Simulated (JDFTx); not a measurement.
**Run report: As, geometry relaxation (part 3 of 3)**

As (R-3m, 2 atoms in the cell); Kohn-Sham DFT of a periodic cell, TPSS, SG15-PBE-1.2, no spin polarisation (JDFTx 1.7.0 (patched build)); cutoff 1088.45 eV, 3×3×3 k-mesh, fermi-dirac of 0.05 eV. The structure derives from an entry of the Crystallography Open Database.

Geometry of the input (Å; fractional positions):
```
1.8808  1.0859  3.5141
-1.8808  1.0859  3.5141
0.0000  -2.1718  3.5141
As 0.2260  0.2260  0.2260
As 0.7740  0.7740  0.7740
```

## What the program printed, continued
```
-------- Electronic minimization -----------
Will mix electronic and kinetic density at each iteration.
	FillingsUpdate:  mu: +0.245513848  nElectrons: 10.000000
	FillingsUpdate:  mu: +0.246705010  nElectrons: 10.000000
SCF: Cycle:  0   F: -12.676230304044166   dF: -8.295e-05   |Residual|: 3.164e-03   |deigs|: 1.250e-05
	FillingsUpdate:  mu: +0.246580203  nElectrons: 10.000000
SCF: Cycle:  1   F: -12.676236431300035   dF: -6.127e-06   |Residual|: 1.720e-03   |deigs|: 1.791e-04
	FillingsUpdate:  mu: +0.246433788  nElectrons: 10.000000
[... 4 further cycles ...]
SCF: Cycle:  6   F: -12.676238845559540   dF: -2.015e-10   |Residual|: 3.391e-06   |deigs|: 7.942e-07
	FillingsUpdate:  mu: +0.246425062  nElectrons: 10.000000
SCF: Cycle:  7   F: -12.676238845577233   dF: -1.769e-11   |Residual|: 2.449e-06   |deigs|: 1.136e-07
SCF: Converged (|Delta E|<1.000000e-09 for 2 iters).

Setting wave functions to eigenvectors of Hamiltonian
# Lattice vectors:
R =
[      3.69767     -3.69767            0  ]
[      2.13485      2.13485      -4.2697  ]
[       6.4496       6.4496       6.4496  ]
unit cell volume = 305.478

# Strain tensor in Cartesian coordinates:
[    0.0403694            0            0  ]
[            0    0.0403694  1.49892e-13  ]
[            0   1.5434e-13   -0.0287648  ]

# Stress tensor in Cartesian coordinates [Eh/a0^3]:
[ -6.27415e-07            0            0  ]
[            0 -6.27415e-07            0  ]
[            0            0   2.1763e-06  ]

# Ionic positions in lattice coordinates:
ion As   0.225021781663793   0.225021781663793   0.225021781663818 1
ion As   0.774978218336207   0.774978218336207   0.774978218336183 1

# Forces in Cartesian coordinates:
force As   0.000000000000000  -0.000000000000000   0.000093920403750 1
force As  -0.000000000000000   0.000000000000000  -0.000093920403750 1

# Energy components:
   Eewald =      -13.0971406538637165
       EH =        0.7483995759585343
     Eloc =       -4.4789670591071884
      Enl =        3.2331307730193588
      Exc =       -3.0974465978471684
       KE =        4.0157851193665666
-------------------------------------
     Etot =      -12.6762388424736123
       TS =        0.0000000031036197
-------------------------------------
        F =      -12.6762388455772328

LatticeMinimize: Iter:   8  F: -12.676238845577233  |grad|_K:  1.714e-04  alpha:  1.000e+00  linmin: -9.986e-01

-------- Electronic minimization -----------
Will mix electronic and kinetic density at each iteration.
	FillingsUpdate:  mu: +0.246425062  nElectrons: 10.000000
	FillingsUpdate:  mu: +0.246744472  nElectrons: 10.000000
SCF: Cycle:  0   F: -12.676237882801878   dF: -5.476e-06   |Residual|: 1.023e-03   |deigs|: 8.489e-07
	FillingsUpdate:  mu: +0.246705384  nElectrons: 10.000000
SCF: Cycle:  1   F: -12.676238993148417   dF: -1.110e-06   |Residual|: 5.305e-04   |deigs|: 6.199e-05
	FillingsUpdate:  mu: +0.246665699  nElectrons: 10.000000
[... 3 further cycles ...]
SCF: Cycle:  5   F: -12.676239325187732   dF: -1.504e-10   |Residual|: 7.143e-06   |deigs|: 1.288e-06
	FillingsUpdate:  mu: +0.246661265  nElectrons: 10.000000
SCF: Cycle:  6   F: -12.676239325223026   dF: -3.529e-11   |Residual|: 1.020e-06   |deigs|: 4.059e-07
SCF: Converged (|Delta E|<1.000000e-09 for 2 iters).

Setting wave functions to eigenvectors of Hamiltonian
# Lattice vectors:
R =
[      3.69855     -3.69855            0  ]
[      2.13536      2.13536     -4.27072  ]
[      6.44344      6.44344      6.44344  ]
unit cell volume = 305.331

# Strain tensor in Cartesian coordinates:
[     0.040616            0            0  ]
[            0     0.040616  1.54783e-13  ]
[            0  1.59334e-13   -0.0296922  ]

# Stress tensor in Cartesian coordinates [Eh/a0^3]:
[  2.19599e-07            0            0  ]
[            0  2.19599e-07            0  ]
[            0            0  3.76443e-07  ]

# Ionic positions in lattice coordinates:
ion As   0.225066393358155   0.225066393358155   0.225066393358178 1
ion As   0.774933606641845   0.774933606641845   0.774933606641822 1

# Forces in Cartesian coordinates:
force As   0.000000000000000  -0.000000000000000  -0.000006073086829 1
force As  -0.000000000000000   0.000000000000000   0.000006073086829 1

# Energy components:
   Eewald =      -13.1004605163746799
       EH =        0.7469898787995883
     Eloc =       -4.4742405289971421
      Enl =        3.2331739016645433
      Exc =       -3.0974938846304165
       KE =        4.0157918273796742
-------------------------------------
     Etot =      -12.6762393221584322
       TS =        0.0000000030645947
-------------------------------------
        F =      -12.6762393252230261

LatticeMinimize: Iter:   9  F: -12.676239325223026  |grad|_K:  2.408e-05  alpha:  1.000e+00  linmin: -2.851e-01

-------- Electronic minimization -----------
Will mix electronic and kinetic density at each iteration.
	FillingsUpdate:  mu: +0.246661265  nElectrons: 10.000000
	FillingsUpdate:  mu: +0.246737498  nElectrons: 10.000000
SCF: Cycle:  0   F: -12.676239308505018   dF: -1.206e-08   |Residual|: 2.540e-05   |deigs|: 2.616e-09
	FillingsUpdate:  mu: +0.246735534  nElectrons: 10.000000
SCF: Cycle:  1   F: -12.676239329120525   dF: -2.062e-08   |Residual|: 7.328e-05   |deigs|: 1.973e-06
	FillingsUpdate:  mu: +0.246737148  nElectrons: 10.000000
[... 3 further cycles ...]
SCF: Cycle:  5   F: -12.676239330622106   dF: -4.091e-12   |Residual|: 1.097e-06   |deigs|: 2.166e-07
	FillingsUpdate:  mu: +0.246725836  nElectrons: 10.000000
SCF: Cycle:  6   F: -12.676239330622252   dF: -1.457e-13   |Residual|: 6.289e-07   |deigs|: 7.196e-08
SCF: Converged (|Delta E|<1.000000e-09 for 2 iters).

Setting wave functions to eigenvectors of Hamiltonian
# Lattice vectors:
R =
[      3.69842     -3.69842            0  ]
[      2.13528      2.13528     -4.27057  ]
[      6.44301      6.44301      6.44301  ]
unit cell volume = 305.29

# Strain tensor in Cartesian coordinates:
[      0.04058            0            0  ]
[            0      0.04058  1.55068e-13  ]
[            0  1.59964e-13   -0.0297566  ]

# Stress tensor in Cartesian coordinates [Eh/a0^3]:
[ -1.29953e-07            0            0  ]
[            0 -1.29953e-07            0  ]
[            0            0  6.62948e-08  ]

# Ionic positions in lattice coordinates:
ion As   0.225064594509951   0.225064594509951   0.225064594509974 1
ion As   0.774935405490049   0.774935405490049   0.774935405490026 1

# Forces in Cartesian coordinates:
force As  -0.000000000000000  -0.000000000000000   0.000010660206973 1
force As  -0.000000000000000   0.000000000000000  -0.000010660206973 1

# Energy components:
   Eewald =      -13.1010464565442764
       EH =        0.7468698306238625
     Eloc =       -4.4736516320320217
      Enl =        3.2332129143421162
      Exc =       -3.0975656984873670
       KE =        4.0159417145379317
-------------------------------------
     Etot =      -12.6762393275597525
       TS =        0.0000000030625003
-------------------------------------
        F =      -12.6762393306222521

LatticeMinimize: Iter:  10  F: -12.676239330622252  |grad|_K:  1.756e-05  alpha:  1.000e+00  linmin:  3.635e-01
LatticeMinimize: Converged (|Delta F|<1.000000e-06 for 2 iters).

Dumping 'run.eigStats' ...
	eMin: -0.288333 at state 0 ( [ +0.000000 +0.000000 +0.000000 ] spin 0 )
	HOMO: +0.217278 at state 1 ( [ +0.000000 +0.000000 +0.333333 ] spin 0 )
	mu  : +0.246726
	LUMO: +0.276166 at state 1 ( [ +0.000000 +0.000000 +0.333333 ] spin 0 )
	eMax: +0.612174 at state 2 ( [ +0.000000 +0.333333 +0.333333 ] spin 0 )
	HOMO-LUMO gap: +0.058888
	Optical gap  : +0.058888 at state 1 ( [ +0.000000 +0.000000 +0.333333 ] spin 0 )
Done!
```

## Trajectory as extended XYZ (Å, eV, eV/Å), 11 frames, from step=0 to step=10
```
2
Lattice="1.8808 1.0859 3.5141 -1.8808 1.0859 3.5141 0.0000 -2.1718 3.5141" Properties=species:S:1:pos:R:3:forces:R:3 step=0 energy=-344.86314
As    0.0000    0.0000    2.3825    0.0000   0.0000   0.1172
As    0.0000    0.0000    8.1596    0.0000   0.0000  -0.1172
2
Lattice="1.8902 1.0913 3.5154 -1.8902 1.0913 3.5154 0.0000 -2.1826 3.5154" Properties=species:S:1:pos:R:3:forces:R:3 step=1 energy=-344.88155
As    0.0000    0.0000    2.3870    0.0000   0.0000  -0.0034
As    0.0000    0.0000    8.1591    0.0000   0.0000   0.0034
2
Lattice="1.9120 1.1039 3.5141 -1.9120 1.1039 3.5141 0.0000 -2.2077 3.5141" Properties=species:S:1:pos:R:3:forces:R:3 step=2 energy=-344.91058
As    0.0000    0.0000    2.3855    0.0000   0.0000  -0.1092
As    0.0000    0.0000    8.1569    0.0000   0.0000   0.1092
2
Lattice="1.9423 1.1214 3.5018 -1.9423 1.1214 3.5018 0.0000 -2.2428 3.5018" Properties=species:S:1:pos:R:3:forces:R:3 step=3 energy=-344.93042
As    0.0000    0.0000    2.3649    0.0000   0.0000  -0.0538
As    0.0000    0.0000    8.1405    0.0000   0.0000   0.0538
2
Lattice="1.9539 1.1281 3.4692 -1.9539 1.1281 3.4692 0.0000 -2.2562 3.4692" Properties=species:S:1:pos:R:3:forces:R:3 step=4 energy=-344.93473
As    0.0000    0.0000    2.3343    0.0000   0.0000   0.0649
As    0.0000    0.0000    8.0734    0.0000   0.0000  -0.0649
2
Lattice="1.9506 1.1262 3.4530 -1.9506 1.1262 3.4530 0.0000 -2.2524 3.4530" Properties=species:S:1:pos:R:3:forces:R:3 step=5 energy=-344.93631
As    0.0000    0.0000    2.3280    0.0000   0.0000   0.0316
As    0.0000    0.0000    8.0311    0.0000   0.0000  -0.0316
2
Lattice="1.9530 1.1276 3.4367 -1.9530 1.1276 3.4367 0.0000 -2.2552 3.4367" Properties=species:S:1:pos:R:3:forces:R:3 step=6 energy=-344.93738
As    0.0000    0.0000    2.3196    0.0000   0.0000  -0.0002
As    0.0000    0.0000    7.9905    0.0000   0.0000   0.0002
2
Lattice="1.9545 1.1284 3.4273 -1.9545 1.1284 3.4273 0.0000 -2.2568 3.4273" Properties=species:S:1:pos:R:3:forces:R:3 step=7 energy=-344.93776
As    0.0000    0.0000    2.3132    0.0000   0.0000   0.0046
As    0.0000    0.0000    7.9686    0.0000   0.0000  -0.0046
2
Lattice="1.9567 1.1297 3.4130 -1.9567 1.1297 3.4130 0.0000 -2.2594 3.4130" Properties=species:S:1:pos:R:3:forces:R:3 step=8 energy=-344.93803
As    0.0000    0.0000    2.3040    0.0000   0.0000   0.0048
As    0.0000    0.0000    7.9350    0.0000   0.0000  -0.0048
2
Lattice="1.9572 1.1300 3.4097 -1.9572 1.1300 3.4097 0.0000 -2.2600 3.4097" Properties=species:S:1:pos:R:3:forces:R:3 step=9 energy=-344.93804
As    0.0000    0.0000    2.3022    0.0000   0.0000  -0.0003
As    0.0000    0.0000    7.9269    0.0000   0.0000   0.0003
2
Lattice="1.9571 1.1299 3.4095 -1.9571 1.1299 3.4095 0.0000 -2.2599 3.4095" Properties=species:S:1:pos:R:3:forces:R:3 step=10 energy=-344.93804
As    0.0000    0.0000    2.3021    0.0000   0.0000   0.0005
As    0.0000    0.0000    7.9264    0.0000   0.0000  -0.0005
```

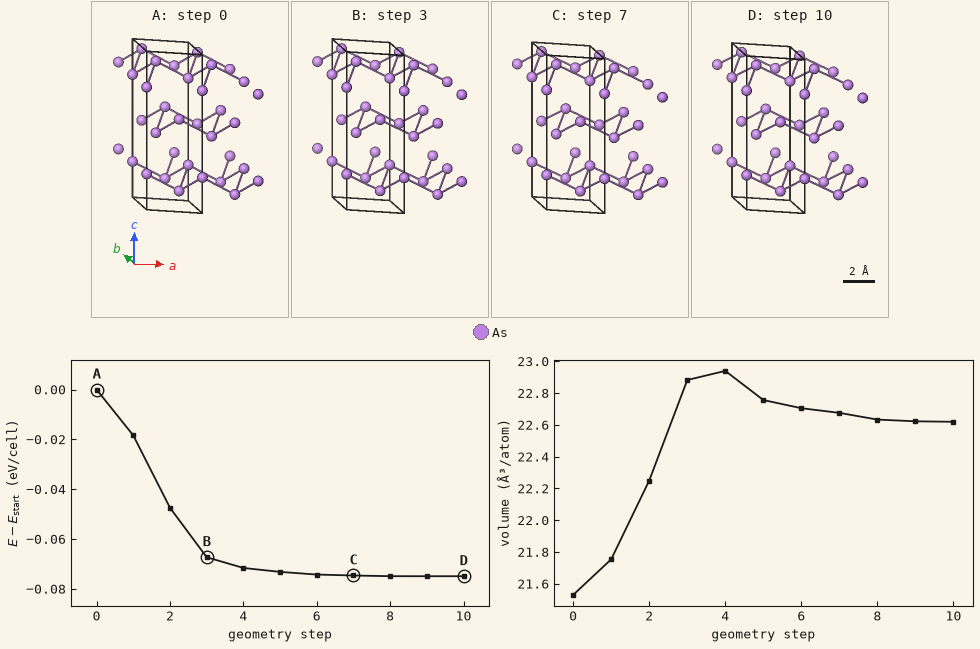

*Frames of the relaxation (ball-and-stick view of the cell 3 times as large as that of the calculation, set on its symmetry axes, repeated 2 × 2 × 1, seen slightly off an axis) above the curves, on which the letters mark them (steps are counted from 0).*

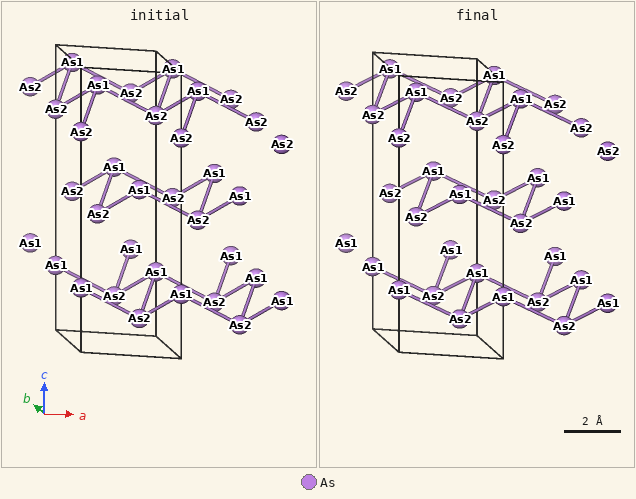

*Before (left) and after (right) the relaxation, at one scale (ball-and-stick view of the cell 3 times as large as that of the calculation, set on its symmetry axes, repeated 2 × 2 × 1, seen slightly off an axis).*

The largest moves relative to the cell, 0.010 Å, are those of As1 and As2. The volume changes by +5.1 %, with a = b 3.762 → 3.914 Å (+4.1 %), c 10.542 → 10.228 Å (−3.0 %). Distances before and after: As1–As2 2.506 → 2.556 Å. Among the angles that change: As2–As1–As2 97.3° → 99.9°. The space group stays R-3m (No. 166). After 10 geometry steps the energy has fallen by 74.9 meV per cell of the calculation. Largest force component: 0.12 eV/Å at the start, 0.00055 eV/Å at the end. (Atoms are counted from 1 in the order of the input.)

The command was `jdftx -c 1 -i As.in -o As.out`.
